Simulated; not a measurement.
## Electronic structure of CdSe in real space

The calculation's input:

```
crystal:
  lattice:
    - [0.0, 3.0702711986, 3.0702711986]
    - [3.0702711986, 0.0, 3.0702711986]
    - [3.0702711986, 3.0702711986, 0.0]
  atoms:
    - { symbol: Cd, position: [0.0, 0.0, 0.0] }
    - { symbol: Se, position: [0.75, 0.75, 0.75] }
basis:
  ecutwfc: 420
kpoints:
  mp_grid: { grid: [10, 10, 10] }
hamiltonian:
  xc: pbesol
scf:
  occupations: { method: gaussian, width: 0.02 }
output:
  forces: true
  stress: true
  eigenvalues: true
  write_density: true
  write_potential: true
  elf: true
  volumetric_format: npy
relax:
  adjacent_minimum: "off"
  f_tol: 0.005
  max_steps: 80
  cell: { stress_tol: 0.05 }
```

Command:

```sh
dft run input.yaml --threads 2 --pin off --max-ram 5120MiB --backend cpu --events-out ev --progress --plain --runs-dir out
```

Below, planes, directions and counts refer to the conventional cell (a = 6.08 Å, b = 6.08 Å, c = 6.08 Å, α = 90.00°, β = 90.00°, γ = 90.00°).

The fields are those of the relaxed geometry.

Space group F-43m; a cell that goes back to a database of computed crystals (as listed there, or changed since), not necessarily the ambient phase.

These are results of an electronic-structure code, DFT PBEsol, scalar-relativistic, plane waves, PAW, not measurements.

Core electrons are frozen (PAW), and the valence fields are smoothed inside the atomic spheres.

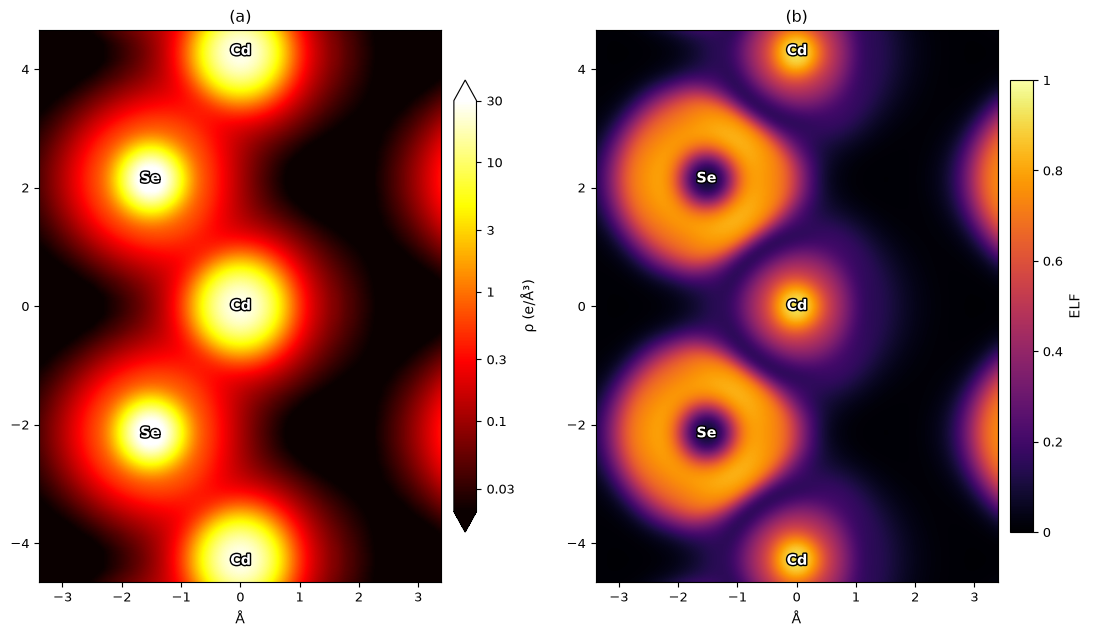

Figure 1. (a) valence charge density (pseudo); (b) ELF on the (101) plane of the conventional cell.

Q: What do the fields say about this system?

A: Atoms in the plane: Cd and Se.
Cd–Se (2.63 Å): ρ at the midpoint is about 0.39 e/Å³; the ELF is about 0.40 at the midpoint.
Between the atoms the lowest density in this plane is 0.01 e/Å³.
The features right at Cd lie inside the PAW spheres, where the map follows smoothed inner orbitals and isn't to be read closely.

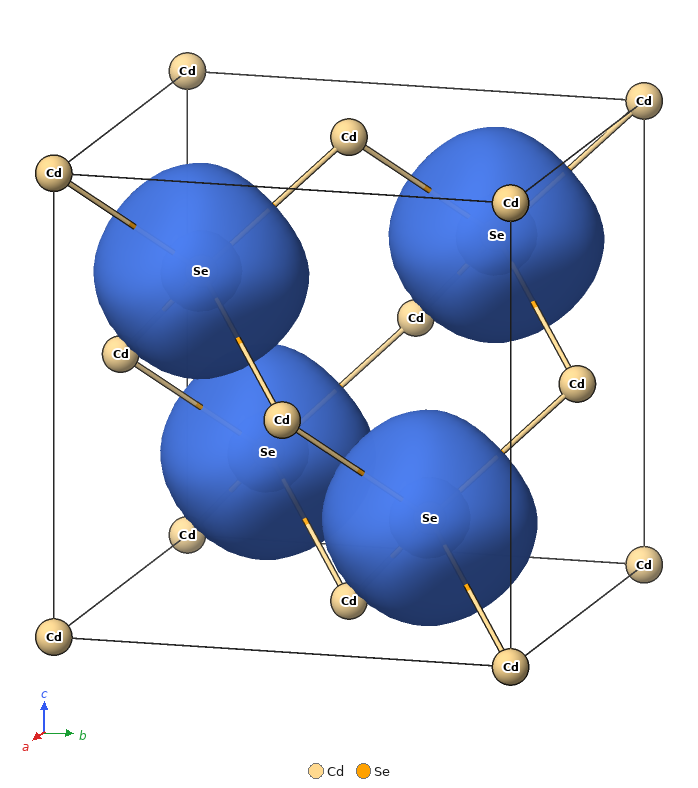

Figure 2. Isosurface of the electron localisation function at 0.6 (blue), seen slightly off an axis. Only the valence region is drawn (cores and ρ < 0.01 e/Å³ removed). Sticks mark near contacts.

Q: Describe the localisation domains.

A: At this value the surface marks out four regions wrapped around Se (the valence shell of each), counted in one cell of 8 atoms. Any copies at cell faces, edges or corners count once.

Q: Metal or insulator at this level of theory?

A: It is gapped, with a Kohn–Sham gap of 0.48 eV on the k-point mesh, an upper bound to the gap of this method.

Run time: a run of the PBEsol cell relaxation behind this (2 atoms in its input) took 14 s of wall time on 2 threads of Intel Xeon Platinum 8488C (Sapphire Rapids), with a peak memory of 0.46 GiB. The host was shared, so the time is rough. The program was a development build.
